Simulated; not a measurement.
Consider AgCl.

Space group P2_1/m; not relaxed (largest force 0.9 eV/Å); the calculation finds a residual pressure of about 10 GPa at this fixed cell.

```
CELL_PARAMETERS angstrom
3.53000 0.00000 0.00000
0.00000 4.01100 0.00000
-0.97255 0.00000 5.15201
ATOMIC_POSITIONS crystal
Ag 0.15700 0.25000 0.21000
Ag 0.84300 0.75000 0.79000
Cl 0.30800 0.25000 0.70500
Cl 0.69200 0.75000 0.29500
```

The calculation used DFT PBE, scalar-relativistic, plane waves, PAW.

Q: Which states lie at the band edges, or at the Fermi level if it is a metal?

A: It is gapped, with a Kohn–Sham gap of 0.76 eV on the k-point mesh. The top of the valence band: Cl 3p (50 %) and Ag 4d (45 %) by Löwdin projection on a minimal orbital set; in space Ag about 50 % and Cl about 50 %. The bottom of the conduction band: Ag 5s (60 %), Cl 3s (20 %) and Cl 3p (15 %) by Löwdin projection on a minimal orbital set; in space Ag about 55 % and Cl about 45 %.

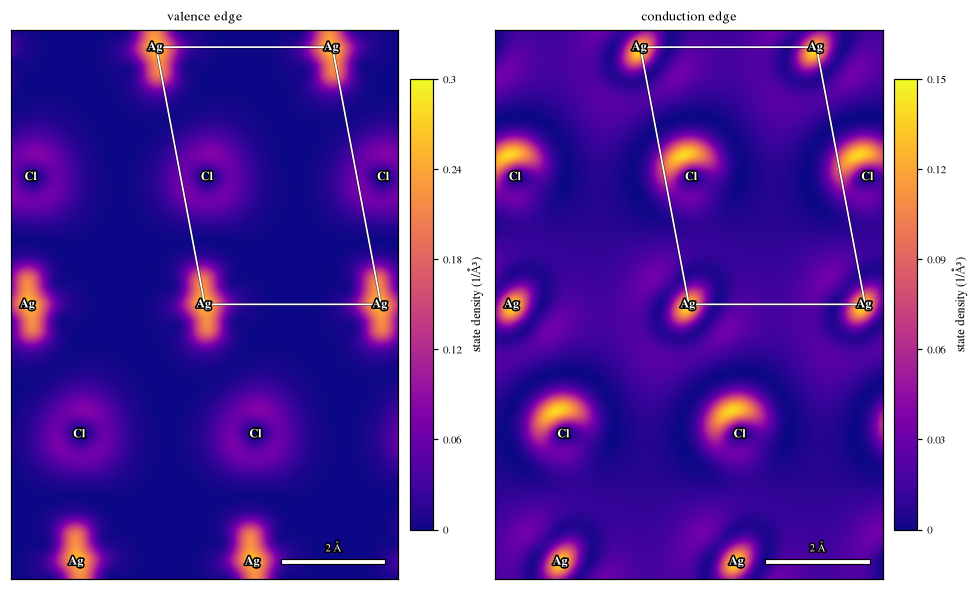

Computed densities of these states (windows −0.6 to 0.0 eV and +0.8 to +1.4 eV about the valence-band maximum) on the (010) plane of the conventional cell.

In a PAW calculation such maps are meaningful between the atoms, not at the nuclei.

The run took 30 s on 1 thread of Arm Neoverse N1, on a shared host, peak memory 0.5 GiB.
